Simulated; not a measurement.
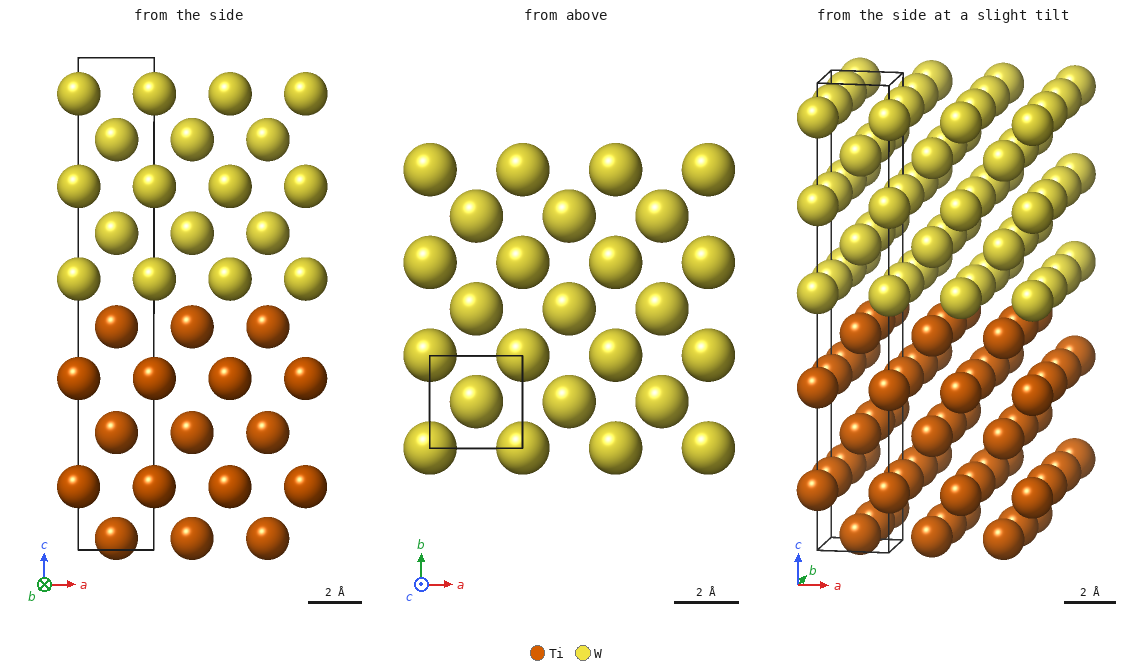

A spheres-only picture of a periodic stack of two materials, seen from the side, from above and from the side at a slight tilt; the box is the simulation cell in a reduced setting, and 3×3 cells are drawn in the plane (a layer on the cell's face shows at both ends).

Question: Which crystals and which planes make up the interface?

Answer: Ti (1 0 0) (Fm-3m, 5 atoms) and W (1 0 0) (Fm-3m, 5 atoms).

Question: Give the in-plane cell and the period of the stack.

Answer: The in-plane vectors are 2.91 and 2.91 Å long, those of Ti, to which W is strained; the stack repeats after 18.9 Å.

The atoms and the stacking vector were relaxed with DFT PBE, scalar-relativistic, plane waves, PAW, the in-plane cell held. The two parents, named as they started, are listed structures, not always the stable forms, and thin layers can change their stacking on relaxation.

The PBE cell relaxation behind this (10 atoms in its input) took 7.9 min of wall time on one thread of virtual AMD Turin (Zen 5), with a peak memory of 1 GiB. The host was shared, so the time is rough. The program was a development build.
